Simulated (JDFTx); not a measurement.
**Geometry relaxation of Ge (part 1 of 2)**

System: Ge (I4₁/amd, 2 atoms in the cell).
Method: Kohn-Sham DFT of a periodic cell, PBE with D2, PseudoDojo-SR-PBE-0.5-standard, no spin polarisation (JDFTx 1.7.0 (patched build)).

The structure derives from a Materials Project entry.

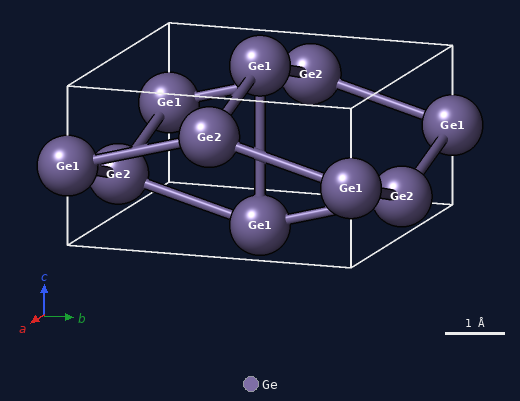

Figure 1. The input geometry (ball-and-stick view of the cell 2 times as large as that of the calculation, set on its symmetry axes, seen slightly off an axis; atoms are numbered from 1 in the order of the input).

The input:
```
lattice \
   -4.8650804796     4.8650804796     4.8650804796 \
    4.8650804796    -4.8650804796     4.8650804796 \
    2.6407271787     2.6407271787    -2.6407271787
coords-type Lattice
ion Ge     0.5000000000     0.5000000000     0.0000000000 1
ion Ge     0.2500000000     0.7500000000     0.5000000000 1

ion-species pseudo/Ge.upf
elec-cutoff 39 312
elec-ex-corr gga-PBE
van-der-waals
kpoint-folding 7 7 7
elec-smearing Fermi 0.0018374661
elec-n-bands 21
electronic-SCF nIterations 100 energyDiffThreshold 1e-09
electronic-minimize nIterations 30 energyDiffThreshold 1e-7
forces-output-coords Cartesian
lattice-minimize nIterations 40 energyDiffThreshold 1e-6

dump-name run.$VAR
dump End Ecomponents EigStats BandEigs Kpoints Forces Stress
```

Machine: 1 thread of Arm Neoverse V1, 24 GiB of memory available, shared host.

Launch command:
```bash
jdftx -c 1 -i Ge.in -o Ge.out
```

Log:
```
*************** JDFTx 1.7.0 (patched build) ***************

Input parsed successfully to the following command list (including defaults):
[... the input with its defaults ...]

---------- Setting up symmetries ----------

Non-trivial transmission matrix:
[   1   0   0  ]
[   1   1   0  ]
[   0   0   1  ]
with reduced lattice vectors:
[      0.000000      4.865080      4.865080  ]
[      0.000000     -4.865080      4.865080  ]
[      5.281454      2.640727     -2.640727  ]

Found 16 point-group symmetries of the bravais lattice
Found 16 space-group symmetries with basis
Applied RMS atom displacement 0 bohrs to make symmetries exact.

---------- Initializing the Grid ----------
R =
[     -4.86508      4.86508      4.86508  ]
[      4.86508     -4.86508      4.86508  ]
[      2.64073      2.64073     -2.64073  ]
unit cell volume = 250.014
G =
[  -3.95e-19   0.645743    1.18967  ]
[   0.645743  -3.95e-19    1.18967  ]
[   0.645743   0.645743 -3.30937e-18  ]
Minimum fftbox size, Smin = [  60  60  60  ]
Chosen fftbox size, S = [  60  60  60  ]

---------- Initializing tighter grid for wavefunction operations ----------
R =
[     -4.86508      4.86508      4.86508  ]
[      4.86508     -4.86508      4.86508  ]
[      2.64073      2.64073     -2.64073  ]
unit cell volume = 250.014
G =
[  -3.95e-19   0.645743    1.18967  ]
[   0.645743  -3.95e-19    1.18967  ]
[   0.645743   0.645743 -3.30937e-18  ]
Minimum fftbox size, Smin = [  44  44  44  ]
Chosen fftbox size, S = [  48  48  48  ]

---------- Exchange Correlation functional ----------
Initalized PBE GGA exchange.
Initalized PBE GGA correlation.

---------- Setting up pseudopotentials ----------
Width of ionic core gaussian charges (only for fluid interactions / plotting) set to 0

Reading pseudopotential file 'pseudo/Ge.upf':
  'Ge' pseudopotential, 'PBE' functional
  Generated using ONCVPSP code by D. R. Hamann
  14 valence electrons, 3 orbitals, 6 projectors, 1001 radial grid points, with lMax = 2
    3D    l: 2   occupation: 10.0   eigenvalue: -1.077154
    4S    l: 0   occupation:  2.0   eigenvalue: -0.431124
    4P    l: 1   occupation:  2.0   eigenvalue: -0.143154
  Core radius for overlap checks: 1.83 bohrs.

Initialized 1 species with 2 total atoms.

Folded 1 k-points by 7x7x7 to 343 k-points.

---------- Setting up k-points, bands, fillings ----------
Reduced to 40 k-points under symmetry.
Computing the number of bands and number of electrons
Calculating initial fillings.
nElectrons:  28.000000   nBands: 21   nStates: 40

----- Setting up reduced wavefunction bases (one per k-point) -----
average nbasis = 2909.070 , ideal nbasis = 2908.402

Initializing DFT-D2 calculator:
	Ge:  C6:  296.60 Eh-a0^6  R0: 3.264 a0

---------- Setting up ewald sum ----------
Optimum gaussian width for ewald sums = 2.219675 bohr.
Real space sum over 1859 unit cells with max indices [  6  6  5  ]
Reciprocal space sum over 3375 terms with max indices [  7  7  7  ]

---------- Allocating electronic variables ----------
Initializing wave functions:  linear combination of atomic orbitals
Note: number of bands (21) exceeds available atomic orbitals (18)
Ge pseudo-atom occupations:   s ( 2 )  p ( 2 )  d ( 10 )
	FillingsUpdate:  mu: +0.465222944  nElectrons: 28.000000
LCAOMinimize: Iter:   0  F: -159.7974162361189485  |grad|_K:  7.009e-05  alpha:  1.000e+00
	FillingsUpdate:  mu: +0.465392196  nElectrons: 28.000000
LCAOMinimize: Iter:   1  F: -159.7974555571825590  |grad|_K:  2.548e-06  alpha:  9.077e-01  linmin: -1.161e-03  cgtest:  4.991e-02
LCAOMinimize: Encountered beta<0, resetting CG.
	FillingsUpdate:  mu: +0.465395486  nElectrons: 28.000000
LCAOMinimize: Iter:   2  F: -159.7974556089806413  |grad|_K:  1.830e-07  alpha:  9.045e-01  linmin: -7.633e-04  cgtest:  8.710e-03
	FillingsUpdate:  mu: +0.465395506  nElectrons: 28.000000
LCAOMinimize: Iter:   3  F: -159.7974556092625562  |grad|_K:  5.740e-09  alpha:  9.415e-01  linmin: -4.327e-02  cgtest:  2.910e-01
LCAOMinimize: Encountered beta<0, resetting CG.
LCAOMinimize: Converged (|Delta F|<1.000000e-06 for 2 iters).

--------- Lattice Minimization ---------

-------- Electronic minimization -----------
Will mix electronic density at each iteration.
	FillingsUpdate:  mu: +0.465395506  nElectrons: 28.000000
	FillingsUpdate:  mu: +0.453640931  nElectrons: 28.000000
SCF: Cycle:  0   F: -159.840799743533410   dF: -4.334e-02   |Residual|: 2.021e-02   |deigs|: 2.935e-01
	FillingsUpdate:  mu: +0.453238647  nElectrons: 28.000000
SCF: Cycle:  1   F: -159.841405346202833   dF: -6.056e-04   |Residual|: 1.165e-02   |deigs|: 4.663e-03
	FillingsUpdate:  mu: +0.453159280  nElectrons: 28.000000
SCF: Cycle:  2   F: -159.841440125695613   dF: -3.478e-05   |Residual|: 2.581e-03   |deigs|: 1.692e-03
	FillingsUpdate:  mu: +0.453282323  nElectrons: 28.000000
SCF: Cycle:  3   F: -159.841443476500729   dF: -3.351e-06   |Residual|: 6.383e-04   |deigs|: 7.255e-04
	FillingsUpdate:  mu: +0.453296562  nElectrons: 28.000000
SCF: Cycle:  4   F: -159.841444074751990   dF: -5.983e-07   |Residual|: 2.572e-04   |deigs|: 2.925e-05
	FillingsUpdate:  mu: +0.453296883  nElectrons: 28.000000
SCF: Cycle:  5   F: -159.841444305294544   dF: -2.305e-07   |Residual|: 1.572e-04   |deigs|: 4.278e-05
	FillingsUpdate:  mu: +0.453303643  nElectrons: 28.000000
SCF: Cycle:  6   F: -159.841444366829109   dF: -6.153e-08   |Residual|: 9.800e-05   |deigs|: 2.812e-05
	FillingsUpdate:  mu: +0.453307008  nElectrons: 28.000000
SCF: Cycle:  7   F: -159.841444387001928   dF: -2.017e-08   |Residual|: 1.897e-05   |deigs|: 2.673e-05
	FillingsUpdate:  mu: +0.453307117  nElectrons: 28.000000
SCF: Cycle:  8   F: -159.841444390527499   dF: -3.526e-09   |Residual|: 8.472e-06   |deigs|: 5.597e-06
	FillingsUpdate:  mu: +0.453306790  nElectrons: 28.000000
SCF: Cycle:  9   F: -159.841444391657348   dF: -1.130e-09   |Residual|: 6.914e-06   |deigs|: 6.211e-06
	FillingsUpdate:  mu: +0.453306677  nElectrons: 28.000000
SCF: Cycle: 10   F: -159.841444391924455   dF: -2.671e-10   |Residual|: 3.685e-06   |deigs|: 9.804e-06
	FillingsUpdate:  mu: +0.453306627  nElectrons: 28.000000
SCF: Cycle: 11   F: -159.841444392048828   dF: -1.244e-10   |Residual|: 9.207e-07   |deigs|: 8.867e-06
SCF: Converged (|Delta E|<1.000000e-09 for 2 iters).

Setting wave functions to eigenvectors of Hamiltonian
# Lattice vectors:
R =
[     -4.86508      4.86508      4.86508  ]
[      4.86508     -4.86508      4.86508  ]
[      2.64073      2.64073     -2.64073  ]
unit cell volume = 250.014

# Strain tensor in Cartesian coordinates:
[            0            0            0  ]
[            0            0            0  ]
[            0            0            0  ]

# Stress tensor in Cartesian coordinates [Eh/a0^3]:
[  5.30791e-05            0            0  ]
[            0  5.30791e-05            0  ]
[            0            0 -7.15493e-05  ]

# Ionic positions in lattice coordinates:
ion Ge   0.500000000000000   0.500000000000000   0.000000000000000 1
ion Ge   0.250000000000000   0.750000000000000   0.500000000000000 1

# Forces in Cartesian coordinates:
force Ge  -0.000000000000000  -0.000000000000000  -0.000000000000000 1
force Ge   0.000000000000000  -0.000000000000000   0.000000000000000 1

# Energy components:
   Eewald =     -112.0414345513894574
       EH =       45.0801903078457613
     Eloc =     -107.8376249172472114
      Enl =      -94.3254701687460795
     EvdW =       -0.0287186150915689
      Exc =      -43.6527353883979927
 Exc_core =       18.8142553263156991
       KE =      134.1503847952771480
-------------------------------------
     Etot =     -159.8411532114337206
       TS =        0.0002911806151000
-------------------------------------
        F =     -159.8414443920488281

LatticeMinimize: Iter:   0  F: -159.841444392048828  |grad|_K:  4.116e-03

#--- Lowdin population analysis ---
# oxidation-state Ge +0.027 +0.027

-------- Electronic minimization -----------
Will mix electronic density at each iteration.
	FillingsUpdate:  mu: +0.453306627  nElectrons: 28.000000
	FillingsUpdate:  mu: +0.453480901  nElectrons: 28.000000
SCF: Cycle:  0   F: -159.841461169348747   dF: -9.776e-07   |Residual|: 1.329e-04   |deigs|: 1.989e-06
	FillingsUpdate:  mu: +0.453481712  nElectrons: 28.000000
SCF: Cycle:  1   F: -159.841461204076580   dF: -3.473e-08   |Residual|: 6.902e-05   |deigs|: 5.198e-06
	FillingsUpdate:  mu: +0.453482468  nElectrons: 28.000000
SCF: Cycle:  2   F: -159.841461213737404   dF: -9.661e-09   |Residual|: 7.972e-06   |deigs|: 6.264e-06
	FillingsUpdate:  mu: +0.453482522  nElectrons: 28.000000
SCF: Cycle:  3   F: -159.841461215156642   dF: -1.419e-09   |Residual|: 4.999e-06   |deigs|: 2.060e-06
	FillingsUpdate:  mu: +0.453482466  nElectrons: 28.000000
SCF: Cycle:  4   F: -159.841461215525214   dF: -3.686e-10   |Residual|: 7.786e-07   |deigs|: 1.274e-06
	FillingsUpdate:  mu: +0.453482471  nElectrons: 28.000000
SCF: Cycle:  5   F: -159.841461215611503   dF: -8.629e-11   |Residual|: 4.154e-07   |deigs|: 1.117e-06
SCF: Converged (|Delta E|<1.000000e-09 for 2 iters).

Setting wave functions to eigenvectors of Hamiltonian
LatticeMinimize: 	Wolfe criterion not satisfied: alpha: 1  (E-E0)/|gdotd0|: -0.993253  gdotd/gdotd0: 0.986808 (taking cubic step)

-------- Electronic minimization -----------
Will mix electronic density at each iteration.
	FillingsUpdate:  mu: +0.453482471  nElectrons: 28.000000
	FillingsUpdate:  mu: +0.453820174  nElectrons: 28.000000
SCF: Cycle:  0   F: -159.841494089041049   dF: -4.002e-06   |Residual|: 2.687e-04   |deigs|: 1.458e-06
	FillingsUpdate:  mu: +0.453821521  nElectrons: 28.000000
SCF: Cycle:  1   F: -159.841494209135220   dF: -1.201e-07   |Residual|: 1.352e-04   |deigs|: 1.091e-05
	FillingsUpdate:  mu: +0.453822767  nElectrons: 28.000000
SCF: Cycle:  2   F: -159.841494246626240   dF: -3.749e-08   |Residual|: 1.639e-05   |deigs|: 1.053e-05
	FillingsUpdate:  mu: +0.453822931  nElectrons: 28.000000
SCF: Cycle:  3   F: -159.841494251889856   dF: -5.264e-09   |Residual|: 9.284e-06   |deigs|: 1.465e-06
	FillingsUpdate:  mu: +0.453822853  nElectrons: 28.000000
SCF: Cycle:  4   F: -159.841494253488008   dF: -1.598e-09   |Residual|: 1.692e-06   |deigs|: 1.210e-06
	FillingsUpdate:  mu: +0.453822853  nElectrons: 28.000000
SCF: Cycle:  5   F: -159.841494253814744   dF: -3.267e-10   |Residual|: 8.446e-07   |deigs|: 8.748e-07
	FillingsUpdate:  mu: +0.453822840  nElectrons: 28.000000
SCF: Cycle:  6   F: -159.841494253924338   dF: -1.096e-10   |Residual|: 2.608e-07   |deigs|: 9.456e-07
SCF: Converged (|Delta E|<1.000000e-09 for 2 iters).

Setting wave functions to eigenvectors of Hamiltonian
LatticeMinimize: 	Wolfe criterion not satisfied: alpha: 3  (E-E0)/|gdotd0|: -2.94382  gdotd/gdotd0: 0.964914 (taking cubic step)

-------- Electronic minimization -----------
Will mix electronic density at each iteration.
	FillingsUpdate:  mu: +0.453822840  nElectrons: 28.000000
	FillingsUpdate:  mu: +0.454452654  nElectrons: 28.000000
SCF: Cycle:  0   F: -159.841558240188533   dF: -1.681e-05   |Residual|: 5.133e-04   |deigs|: 6.316e-06
	FillingsUpdate:  mu: +0.454454618  nElectrons: 28.000000
SCF: Cycle:  1   F: -159.841558425936512   dF: -1.857e-07   |Residual|: 2.670e-04   |deigs|: 2.229e-05
	FillingsUpdate:  mu: +0.454456598  nElectrons: 28.000000
SCF: Cycle:  2   F: -159.841558494475208   dF: -6.854e-08   |Residual|: 3.402e-05   |deigs|: 2.258e-05
	FillingsUpdate:  mu: +0.454456633  nElectrons: 28.000000
SCF: Cycle:  3   F: -159.841558502383180   dF: -7.908e-09   |Residual|: 1.246e-05   |deigs|: 4.802e-06
	FillingsUpdate:  mu: +0.454456669  nElectrons: 28.000000
SCF: Cycle:  4   F: -159.841558504872665   dF: -2.489e-09   |Residual|: 3.406e-06   |deigs|: 1.488e-06
	FillingsUpdate:  mu: +0.454456639  nElectrons: 28.000000
SCF: Cycle:  5   F: -159.841558505415207   dF: -5.425e-10   |Residual|: 2.260e-06   |deigs|: 6.652e-07
	FillingsUpdate:  mu: +0.454456610  nElectrons: 28.000000
SCF: Cycle:  6   F: -159.841558505624022   dF: -2.088e-10   |Residual|: 3.131e-07   |deigs|: 1.787e-06
SCF: Converged (|Delta E|<1.000000e-09 for 2 iters).

Setting wave functions to eigenvectors of Hamiltonian
LatticeMinimize: 	Wolfe criterion not satisfied: alpha: 7  (E-E0)/|gdotd0|: -6.7372  gdotd/gdotd0: 0.934306 (taking cubic step)

-------- Electronic minimization -----------
Will mix electronic density at each iteration.
	FillingsUpdate:  mu: +0.454456610  nElectrons: 28.000000
	FillingsUpdate:  mu: +0.455548956  nElectrons: 28.000000
SCF: Cycle:  0   F: -159.841680360661854   dF: -6.782e-05   |Residual|: 9.539e-04   |deigs|: 2.201e-05
	FillingsUpdate:  mu: +0.455552088  nElectrons: 28.000000
SCF: Cycle:  1   F: -159.841680999235024   dF: -6.386e-07   |Residual|: 5.001e-04   |deigs|: 4.461e-05
	FillingsUpdate:  mu: +0.455555969  nElectrons: 28.000000
SCF: Cycle:  2   F: -159.841681226060160   dF: -2.268e-07   |Residual|: 6.532e-05   |deigs|: 4.346e-05
	FillingsUpdate:  mu: +0.455555603  nElectrons: 28.000000
SCF: Cycle:  3   F: -159.841681253167337   dF: -2.711e-08   |Residual|: 2.364e-05   |deigs|: 8.270e-06
	FillingsUpdate:  mu: +0.455555552  nElectrons: 28.000000
SCF: Cycle:  4   F: -159.841681262093573   dF: -8.926e-09   |Residual|: 6.550e-06   |deigs|: 3.212e-06
	FillingsUpdate:  mu: +0.455555454  nElectrons: 28.000000
SCF: Cycle:  5   F: -159.841681263999533   dF: -1.906e-09   |Residual|: 4.367e-06   |deigs|: 1.758e-06
	FillingsUpdate:  mu: +0.455555376  nElectrons: 28.000000
SCF: Cycle:  6   F: -159.841681264765867   dF: -7.663e-10   |Residual|: 7.699e-07   |deigs|: 1.561e-06
	FillingsUpdate:  mu: +0.455555401  nElectrons: 28.000000
SCF: Cycle:  7   F: -159.841681264973317   dF: -2.075e-10   |Residual|: 6.918e-07   |deigs|: 1.257e-06
SCF: Converged (|Delta E|<1.000000e-09 for 2 iters).

Setting wave functions to eigenvectors of Hamiltonian
# Lattice vectors:
R =
[     -4.84072      4.84072      4.84072  ]
[      4.84072     -4.84072      4.84072  ]
[      2.65862      2.65862     -2.65862  ]
unit cell volume = 249.193

# Strain tensor in Cartesian coordinates:
[  -0.00500793            0            0  ]
[            0  -0.00500793            0  ]
[            0            0   0.00677534  ]

# Stress tensor in Cartesian coordinates [Eh/a0^3]:
[  4.00016e-05            0            0  ]
[            0  4.00016e-05            0  ]
[            0            0  -7.1966e-05  ]

# Ionic positions in lattice coordinates:
ion Ge   0.500000000000000   0.500000000000000  -0.000000000000000 1
ion Ge   0.250000000000000   0.750000000000000   0.500000000000000 1

# Forces in Cartesian coordinates:
force Ge  -0.000000000000000   0.000000000000000  -0.000000000000000 1
force Ge  -0.000000000000000   0.000000000000000   0.000000000000000 1

# Energy components:
   Eewald =     -112.1629391423585957
       EH =       45.0110524347828544
     Eloc =     -107.6492478170683000
      Enl =      -94.3240152145170612
     EvdW =       -0.0289003138851692
      Exc =      -43.6547628777802785
 Exc_core =       18.8142550862899398
       KE =      134.1531720149389741
-------------------------------------
     Etot =     -159.8413858295976127
       TS =        0.0002954353757042
-------------------------------------
        F =     -159.8416812649733174

LatticeMinimize: Iter:   1  F: -159.841681264973317  |grad|_K:  3.621e-03  alpha:  1.500e+01  linmin: -9.898e-01

#--- Lowdin population analysis ---
# oxidation-state Ge +0.027 +0.027

-------- Electronic minimization -----------
Will mix electronic density at each iteration.
	FillingsUpdate:  mu: +0.455555401  nElectrons: 28.000000
	FillingsUpdate:  mu: +0.456363500  nElectrons: 28.000000
SCF: Cycle:  0   F: -159.841805781849047   dF: -2.206e-03   |Residual|: 6.606e-03   |deigs|: 9.089e-04
	FillingsUpdate:  mu: +0.456544560  nElectrons: 28.000000
SCF: Cycle:  1   F: -159.841839289318528   dF: -3.351e-05   |Residual|: 3.407e-03   |deigs|: 3.189e-04
	FillingsUpdate:  mu: +0.456736216  nElectrons: 28.000000
SCF: Cycle:  2   F: -159.841845286204261   dF: -5.997e-06   |Residual|: 3.747e-04   |deigs|: 1.576e-04
	FillingsUpdate:  mu: +0.456737706  nElectrons: 28.000000
SCF: Cycle:  3   F: -159.841845779752703   dF: -4.935e-07   |Residual|: 8.229e-05   |deigs|: 4.640e-05
	FillingsUpdate:  mu: +0.456737068  nElectrons: 28.000000
SCF: Cycle:  4   F: -159.841845934192975   dF: -1.544e-07   |Residual|: 5.800e-05   |deigs|: 2.462e-05
	FillingsUpdate:  mu: +0.456734613  nElectrons: 28.000000
SCF: Cycle:  5   F: -159.841845985187490   dF: -5.099e-08   |Residual|: 2.444e-05   |deigs|: 2.031e-05
	FillingsUpdate:  mu: +0.456735542  nElectrons: 28.000000
SCF: Cycle:  6   F: -159.841846002089966   dF: -1.690e-08   |Residual|: 1.070e-05   |deigs|: 3.198e-05
	FillingsUpdate:  mu: +0.456735443  nElectrons: 28.000000
SCF: Cycle:  7   F: -159.841846007770357   dF: -5.680e-09   |Residual|: 6.665e-06   |deigs|: 1.515e-05
	FillingsUpdate:  mu: +0.456735327  nElectrons: 28.000000
SCF: Cycle:  8   F: -159.841846010291363   dF: -2.521e-09   |Residual|: 3.954e-06   |deigs|: 2.543e-05
	FillingsUpdate:  mu: +0.456735265  nElectrons: 28.000000
SCF: Cycle:  9   F: -159.841846010917266   dF: -6.259e-10   |Residual|: 1.606e-06   |deigs|: 1.595e-05
	FillingsUpdate:  mu: +0.456735268  nElectrons: 28.000000
SCF: Cycle: 10   F: -159.841846011259946   dF: -3.427e-10   |Residual|: 8.460e-07   |deigs|: 1.756e-05
SCF: Converged (|Delta E|<1.000000e-09 for 2 iters).

Setting wave functions to eigenvectors of Hamiltonian
# Lattice vectors:
R =
[     -4.76979      4.76979      4.76979  ]
[      4.76979     -4.76979      4.76979  ]
[      2.73217      2.73217     -2.73217  ]
unit cell volume = 248.638
```
